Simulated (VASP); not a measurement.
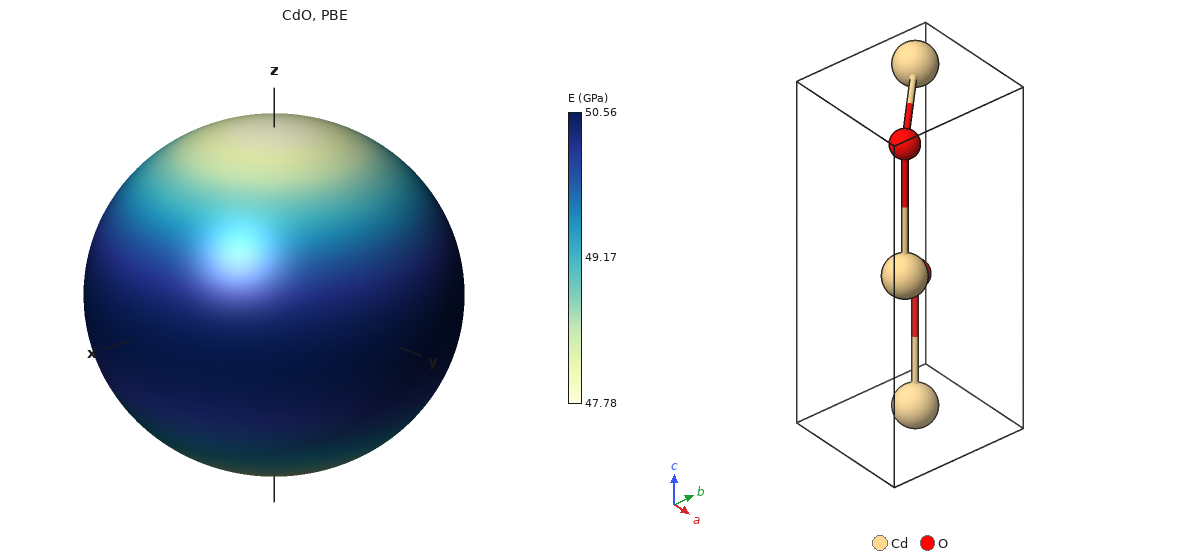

Figure. Young's modulus as a surface whose radius and colour give its value in each direction for CdO, space group P6_3mc (No. 186). The cell is drawn beside the plot.

The cell shown is the relaxed one, at which the result was read.

Over all directions E runs from 48 to 51 GPa, a ratio of 1.06, so the solid is nearly isotropic. E is 51 GPa along x, 51 GPa along y and 48 GPa along z, and 50 GPa along the body diagonal x + y + z. The Hill averages are K = 92 GPa and G = 18 GPa; K/G = 5.17.

Calculation (VASP 6.6.1): plane-wave DFT, no spin polarisation; elastic constants in Voigt order on the axes of the given cell. Level: PBE.

```
       setting                                 value
        k mesh                                 6×6×4
   occupations                              Gaussian
smearing width                               0.02 eV
    potentials  VASP PAW PBE potentials, recommended
   wave cutoff                                600 eV
       read at                          relaxed cell
```

The given structure:
```
CELL_PARAMETERS angstrom
3.68134 0.00000 0.00000
-1.84067 3.18813 0.00000
0.00000 0.00000 5.81850
ATOMIC_POSITIONS crystal
Cd 0.33333 0.66667 0.99954
Cd 0.66667 0.33333 0.49954
O 0.33333 0.66667 0.38536
O 0.66667 0.33333 0.88536
```

Run time: the PBE elastic-constant run behind this (4 atoms in its input) needed 12 min (wall time) on one MPI rank of Intel Xeon 6975P-C (Granite Rapids). Launch command: `mpirun -np 1 vasp_std > vasp.out`. The host was shared with other jobs, which can slow a run.
